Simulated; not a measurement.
# Run report: Si, geometry relaxation (part 2 of 2)

The same run, continued: Si (slab, 6 atoms in the cell); DFT PBEsol, scalar-relativistic, plane waves, PAW, no spin polarisation; cutoff 420 eV, 9×9×1 k-mesh, Gaussian smearing of 0.05 eV. The structure derives from a Materials Project entry. The input holds or restrains some coordinates. It belongs to a series of runs on one base structure; here: clean slab, lower half held.

```
WARN: The input density's exchange-correlation potential varies sharply where the density is thin. Do not read a vacuum level from v_tot or v_xc, or from such a field of the output density. On a cell that repeats whose density bears no net charge and no dipole along the vacuum's axis use v_es (v_loc + v_h of the components); under efield.dipole_correction with no amplitude use v_es + v_field, which holds any external_charges[].barrier, or the levels of the report's work_function block, which leave it out; under a non-zero efield.amplitude the vacuum is tilted and has no level; on a cell that repeats and bears such a dipole with no correction it is tilted too, and efield.dipole_correction with no amplitude gives each side of its ramp a level where efield: is served; in a cell that repeats whose density bears a net charge (total_charge, or a fill off its count) it is curved and has none; of a slab under crystal.periodic whose density bears no net charge use v_es, which has a level on each side, short of where the two are joined; of another it falls or rises all the way out and has none; of a slab beside external_charges read slab_vacuum_level instead, which it has where they leave it neutral. The grid or the basis barely resolves most such structure, and the values can differ between equally converged runs; as a rule a tighter scf.convergence.dr2_threshold does not remove it. Where the density itself ripples (under the LDA too) a higher basis.ecutwfc lessens it. The files hold the spikes' plane waves up to the density's cutoff. Files: v_tot and the like, and their columns of v_z.tsv (output.write_potential); v_xc and the like, and their columns of v_comp_z.tsv (output.write_potential_components); where files of the output density stand in their place, no point of their own thin density is over the threshold below, and this is of outcome.potential() and, of a run that writes arrays (npy), the arrays of these names. Measured: with its Gaussian average of σ = 0.25 Å subtracted twice, the exchange-correlation potential is over 0.1 eV at 1 of the grid points where the equally averaged density (valence and model cores) is under 1e-3 e/Å³, and 0.107 eV at the most among them, at an averaged density of 1.1e-7 e/Å³. See output.write_potential in the manual, Limitations
SCF converged after 2 iterations
Free energy (F): -3726.371023 eV
Harris-Foulkes:  -3726.371023 eV  (|F-HF|=1.03e-7)
Internal energy: -3726.368269 eV  (E = F + TS)
E sigma→0 (E₀):  -3726.369646 eV
Entropy (-TS):   -0.002753 eV (-0.459 meV/atom)
Fermi energy:    -0.409542 eV
Dipole field:    D = 0.007862 V/Å  (p = 0.013278 e·Å, saw-weighted, corrected)
Work function:   Φ+ = 4.5953 eV   Φ− = 4.7849 eV
Levels:          The Fermi level and band energies are counted from a zero that moves with the ramp; work functions are not
--- Per-component energies (eV) ---
  E_band       = -127.573542
  E_kinetic    = 238.342335
  E_local      = -6531.802398  (includes V_loc(G=0)·N_el)
  E_nonlocal   = 156.922426
  E_hartree    = 3150.431369
  E_xc         = -325.852494
  E_vxc        = -277.859724  (∫ρ·V_xc dr)
  E_paw        = -2992.895955  (= ΣΔE_a)
  E_vpaw       = -14.045300  (= ΣTr[D̂ρ^β])
  E_aug_tail   = 0.000037  (compensation charges beyond the density's cutoff)
  E_efield     = 0.000052  (sawtooth field / dipole correction)
  E_vefield    = 0.005588  (∫n·V_field dr)
  E_ewald      = 2578.296995
  E_core_change = 0.189364  (= ΣΔE_core)
  E_smearing   = -0.002753  (= −TS)
  E_closure    = -0.000000  (closes the sum)
  Σ components = -3726.371023   (vs F -3726.371023, Δ=0.00e0)
--- Forces (eV/Å), atoms counted from 1 ---
  atom   1  Si     0.00000000    -0.00000000     0.53618067
  atom   2  Si    -0.00000000     0.00000000    -0.61618061
  atom   3  Si     0.00000000     0.00000000     0.09953818
  atom   4  Si     0.00000000    -0.00000000    -0.01837917
  atom   5  Si     0.00000000    -0.00000000     0.00598906
  atom   6  Si     0.00000000     0.00000000    -0.00711336
  max |Σ_I F_I| component: 3.48e-5 eV/Å
--- Band table (eV; the first three rows and the last of 12) ---
  k-point 0: bands = ["-12.2439", "-11.4368", "-10.4885", "-6.3649", "-4.0916", "-1.6514", "-1.6514", "-1.1549", "-1.0687", "-1.0687", "-0.4256", "-0.4256", "0.3880", "0.9727", "2.0978", "2.0978", "2.1262", "2.8148"]
  k-point 1: bands = ["-12.0991", "-11.2920", "-10.3414", "-6.2937", "-4.0640", "-2.7219", "-2.0616", "-1.9302", "-1.5601", "-1.3374", "-0.8772", "-0.6872", "0.3919", "1.4387", "2.2791", "2.4624", "2.5794", "3.0986"]
  k-point 2: bands = ["-11.6718", "-10.8649", "-9.9063", "-6.2488", "-4.5508", "-4.1118", "-3.3294", "-2.9375", "-2.4584", "-1.8527", "-1.1925", "-0.6053", "-0.1176", "1.1073", "1.6876", "2.5570", "3.4949", "3.5402"]
  k-point 11: bands = ["-9.2134", "-9.0845", "-8.0997", "-7.7967", "-7.1713", "-7.0302", "-5.2995", "-4.6166", "-3.8605", "-3.0338", "-3.0105", "-0.5757", "-0.5116", "1.4346", "2.9440", "3.0822", "3.3797", "5.1812"]
--- Relaxed structure (4 steps of the walk, 4 accepted, 0 SCFs on fresh bases) ---
  F+E_penalty+E_count = -3726.37102265 eV   max|allowed force component| = 1.838e-2 eV/Å
  atoms:
    - { symbol: Si, position: [0.6666666666666665, 0.33333333333333326, 0.3523881087] }
    - { symbol: Si, position: [0.3333333333333332, 0.6666666666666665, 0.38542266359999994] }
    - { symbol: Si, position: [0.3333333333333332, 0.6666666666666665, 0.48348272249999996] }
    - { symbol: Si, position: [0.6666666666666665, 0.33333333333333326, 0.5150784627257013] }
    - { symbol: Si, position: [0.6666666666666665, 0.33333333333333326, 0.6142987025883785] }
    - { symbol: Si, position: [0.3333333333333332, 0.6666666666666665, 0.6420999122797614] }
```

### Trajectory as extended XYZ (Å, eV, eV/Å), 4 frames, from step=1 to step=4
```
6
Lattice="3.8249 0.0000 0.0000 -1.9124 3.3125 0.0000 0.0000 0.0000 24.1211" Properties=species:S:1:pos:R:3:forces:R:3 step=1 energy=-3726.33200
Si    1.9124    1.1041    8.5000    0.0000   0.0000   0.5561
Si    0.0000    2.2083    9.2968    0.0000   0.0000  -0.5882
Si    0.0000    2.2083   11.6622    0.0000   0.0000   0.2512
Si    1.9124    1.1041   12.4590    0.0000   0.0000  -0.2514
Si    1.9124    1.1041   14.8243    0.0000   0.0000   0.5887
Si    0.0000    2.2083   15.6211    0.0000   0.0000  -0.5568
6
Lattice="3.8249 0.0000 0.0000 -1.9124 3.3125 0.0000 0.0000 0.0000 24.1211" Properties=species:S:1:pos:R:3:forces:R:3 step=2 energy=-3726.36577
Si    1.9124    1.1041    8.5000    0.0000   0.0000   0.5278
Si    0.0000    2.2083    9.2968    0.0000   0.0000  -0.5947
Si    0.0000    2.2083   11.6622    0.0000   0.0000   0.0875
Si    1.9124    1.1041   12.4282    0.0000   0.0000  -0.1371
Si    1.9124    1.1041   14.7979    0.0000   0.0000   0.2877
Si    0.0000    2.2083   15.5118    0.0000   0.0000  -0.1723
6
Lattice="3.8249 0.0000 0.0000 -1.9124 3.3125 0.0000 0.0000 0.0000 24.1211" Properties=species:S:1:pos:R:3:forces:R:3 step=3 energy=-3726.37102
Si    1.9124    1.1041    8.5000    0.0000   0.0000   0.5361
Si    0.0000    2.2083    9.2968    0.0000   0.0000  -0.6161
Si    0.0000    2.2083   11.6622    0.0000   0.0000   0.0995
Si    1.9124    1.1041   12.4243    0.0000   0.0000  -0.0184
Si    1.9124    1.1041   14.8176    0.0000   0.0000   0.0061
Si    0.0000    2.2083   15.4882    0.0000   0.0000  -0.0072
6
Lattice="3.8249 0.0000 0.0000 -1.9124 3.3125 0.0000 0.0000 0.0000 24.1211" Properties=species:S:1:pos:R:3:forces:R:3 step=4 energy=-3726.37102
Si    1.9124    1.1041    8.5000    0.0000   0.0000   0.5362
Si    0.0000    2.2083    9.2968    0.0000   0.0000  -0.6162
Si    0.0000    2.2083   11.6622    0.0000   0.0000   0.0995
Si    1.9124    1.1041   12.4243    0.0000   0.0000  -0.0184
Si    1.9124    1.1041   14.8176    0.0000   0.0000   0.0060
Si    0.0000    2.2083   15.4882    0.0000   0.0000  -0.0071
```

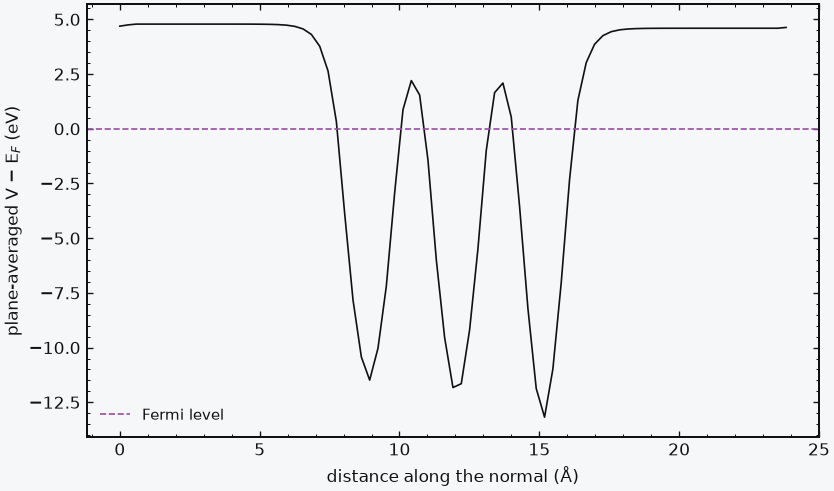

Plane average of the electrostatic potential energy of an electron across the cell, from the Fermi level. The vacuum level lies 4.60 eV above the Fermi level on the upper side and 4.78 eV on the lower.

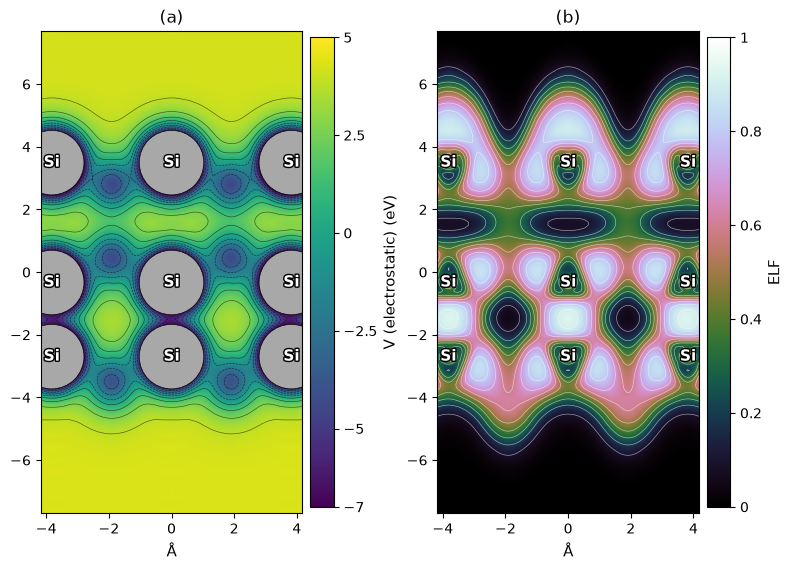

(a) electrostatic potential (local pseudopotential plus Hartree) felt by an electron; (b) ELF on the (010) plane of the calculation cell, a cut from vacuum to vacuum. Grey discs, where drawn, cover atomic cores. Atoms in the plane: Si. Si–Si (2.37 Å): the ELF peaks at about 0.95 between the atoms (localised, shared-pair bonding). In a PAW calculation such maps are meaningful between the atoms, not at the nuclei.

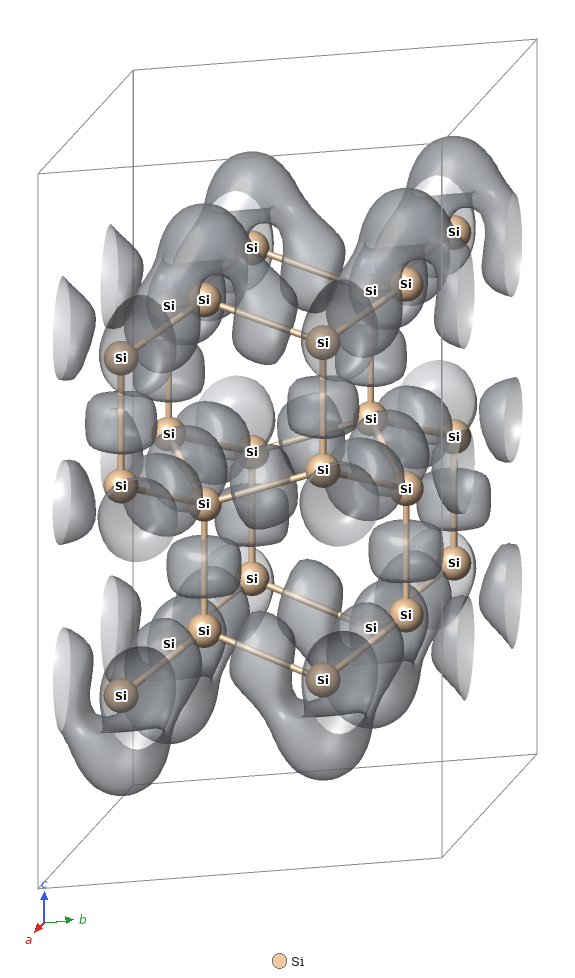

Isosurface of the ELF at 0.75 (grey), seen slightly off an axis. Only the valence region is drawn (cores and ρ < 0.01 e/Å³ removed). Sticks mark near contacts. Values along some short contacts: Si–Si (2.37 Å): the ELF peaks at about 0.95 between the atoms, which marks localised, shared-pair bonding.

This output came from the following input.

### Input file
```yaml
crystal:
  lattice:
    - [3.8248883482, 0.0, 0.0]
    - [-1.9124441741, 3.3124504762, 0.0]
    - [0.0, 0.0, 24.1211317575]
  atoms:
    - { symbol: Si, position: [0.6666666667, 0.3333333333, 0.3523881087] }
    - { symbol: Si, position: [0.3333333333, 0.6666666667, 0.3854226636] }
    - { symbol: Si, position: [0.3333333333, 0.6666666667, 0.4834827225] }
    - { symbol: Si, position: [0.6666666667, 0.3333333333, 0.5165172775] }
    - { symbol: Si, position: [0.6666666667, 0.3333333333, 0.6145773364] }
    - { symbol: Si, position: [0.3333333333, 0.6666666667, 0.6476118913] }
basis:
  ecutwfc: 420
kpoints:
  mp_grid: { grid: [9, 9, 1] }
hamiltonian:
  xc: pbesol
scf:
  occupations: { method: gaussian, width: 0.05 }
output:
  forces: true
  eigenvalues: true
  write_density: true
  write_potential: true
  elf: true
  volumetric_format: npy
relax:
  adjacent_minimum: "off"
  f_tol: 0.03
  max_steps: 70
  constraints: [{ sites: [0, 1, 2] }]
efield:
  axis: 3
  dipole_correction: true
  ramp_width: 0.04
```

Run as:
```bash
dft run input.yaml --threads 1 --pin off --max-ram 2560MiB --backend cpu --events-out ev --progress --plain --runs-dir out
```

### Key numbers

```csv
quantity,value
outcome,converged under the restraints of the input
electrons treated,24
free energy,−3726.3710 eV
"work function, top face",4.60 eV
"work function, bottom face",4.78 eV
Fermi energy,−0.410 eV
gap on the k-point mesh,none (metallic)
final volume,305.61 Å³
work function (upper face),4.60 eV
"largest force (length of the vector) at the end, held atoms and coordinates included",0.616 eV/Å
hardware,"1 thread of AMD EPYC (Zen 5), 64 GiB of memory available, shared host"
wall time,12 s
peak memory,0.49 GiB
```

The program warns: the exchange-correlation potential is rough where the density is thin.
